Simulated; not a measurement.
# Calculations on BN

## 1. Vibrations

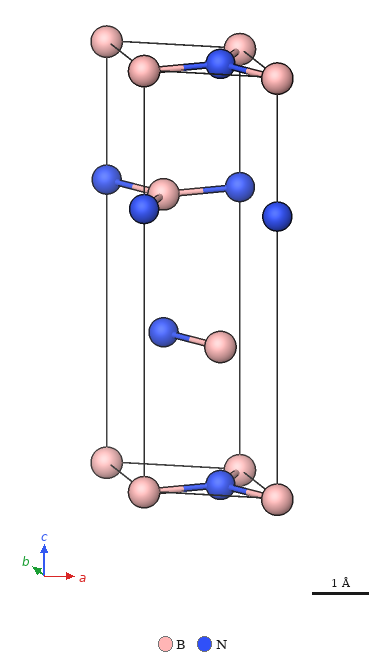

Phonons of crystalline BN relaxed at 25 GPa, space group R3m (No. 160), at the zone centre. Style: ball-and-stick. Shown: the conventional cell (3 times the calculation's cell), slightly off an axis. Lengths and directions refer to the drawn axes.

The calculation used DFT PBE+D3(BJ), scalar-relativistic, plane waves, PAW.

Input
```yaml
crystal:
  lattice:
    - [1.2326192952, 0.7116530819, 2.5832086733]
    - [-1.2326192952, 0.7116530819, 2.5832086733]
    - [0.0, -1.4233061638, 2.5832086733]
  atoms:
    - { symbol: B, position: [1.0023996471, 1.0023996471, 1.0023996471] }
    - { symbol: "N", position: [0.3300333529, 0.3300333529, 0.3300333529] }
basis:
  ecutwfc: 420
kpoints:
  mp_grid: { grid: [12, 12, 12] }
hamiltonian:
  xc: pbe
  dispersion: d3bj
scf:
  occupations: { method: fixed }
output:
  eigenvalues: true
phonons:
  method: dfpt
  dielectric: true
  rigid_motions: translations
  eigenvectors: true
```

Run as
```bash
dft run input.yaml --threads 1 --pin off --max-ram 3072MiB --backend cpu --events-out ev --progress --plain --runs-dir out
```

Frequencies are those without the non-analytic (LO–TO) term.

Give the spectrum at this point.

Answer. The calculation's cell holds 2 atoms, so there are 3 optical modes, in 2 levels. The optical modes span A₁ + E. No level is unstable.

```csv
level,symmetry,frequency (cm⁻¹),activity
1,A₁,611,infrared- and Raman-active
2,E,1445,infrared- and Raman-active
```

The displacement patterns (one member of each degenerate set):

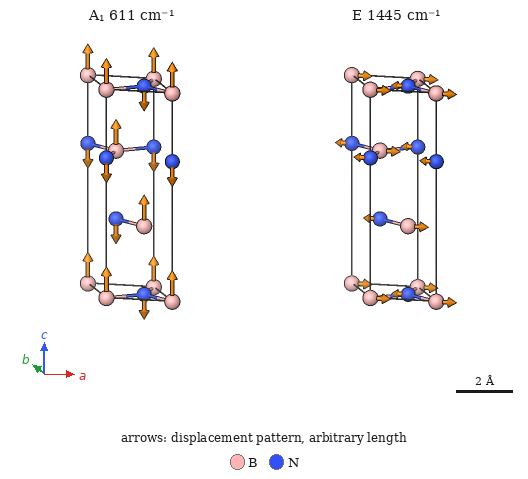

## 2. One mode

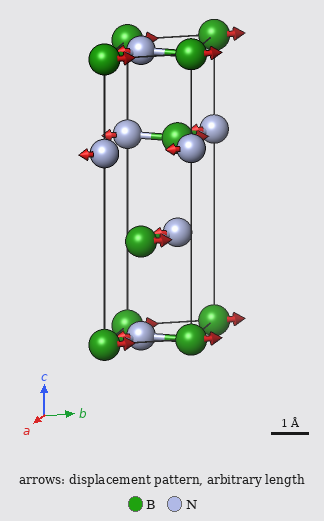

One vibrational mode of a crystal of BN relaxed at 16 GPa at the zone centre. Displacements are drawn as red arrows; their common scale and sign are arbitrary. A ball-and-stick model of the conventional cell (3 times the calculation's cell), seen slightly off an axis. Lengths and directions refer to the drawn axes.

Theory: DFT LDA, scalar-relativistic, plane waves, PAW. Set-up: plane-wave cutoff 420 eV; k-point mesh 12 × 12 × 12; occupations fixed; target pressure 16 GPa; no spin polarisation.

Frequencies are those without the non-analytic (LO–TO) term.

### Give the symmetry, activity and frequency of this mode.

This is the E mode (doubly degenerate; one member of the set is drawn) at 1445 cm⁻¹, the highest optical level, infrared- and Raman-active by symmetry. The B sublattice moves against the N sublattice, along b; it stretches short B–N bonds (1.42 Å); the kinetic energy is shared as B 56 %, N 44 %. Its infrared intensity is 53 (D/Å)²/amu for the set.

## 3. One mode

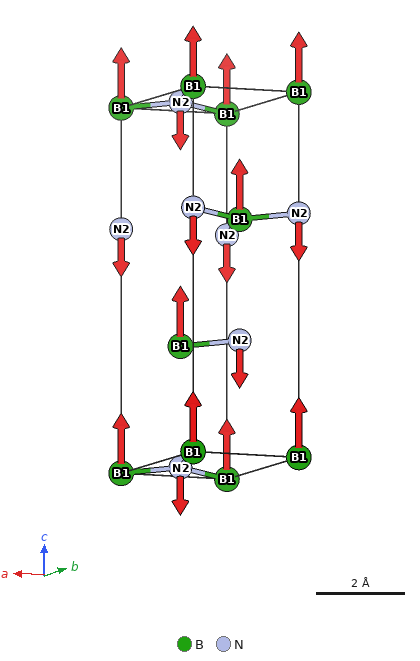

One vibrational mode of solid BN relaxed at 6 GPa at the zone centre. Displacements are drawn as red arrows; their common scale and sign are arbitrary. Style: ball-and-stick. Shown: the conventional cell (3 times the calculation's cell), from a free direction. Lengths and directions refer to the drawn axes.

Computed with DFT LDA, scalar-relativistic, plane waves, PAW. Settings: plane-wave cutoff 420 eV; k-point mesh 12 × 12 × 12; occupations fixed; target pressure 6 GPa; no spin polarisation.

Frequencies are those without the non-analytic (LO–TO) term.

Give the symmetry, activity and frequency of this mode.

This is the A₁ mode at 89.3 meV, the lowest optical level, infrared- and Raman-active by symmetry. The B sublattice moves against the N sublattice, along c; the B–N bond lengths don't change to first order, so for these it is a bending, tilting or sliding motion; the kinetic energy is shared as B 56 %, N 44 %. Its infrared intensity is 3.8 (D/Å)²/amu.

Wall times: PBE+D3(BJ) phonon run, 25 s; LDA phonon run (2 runs), 23 to 41 s each. They ran on one thread of various AMD EPYC and Intel Xeon processors. Each time covers all that its run computed. The hosts were shared with other jobs. The program was a development build.
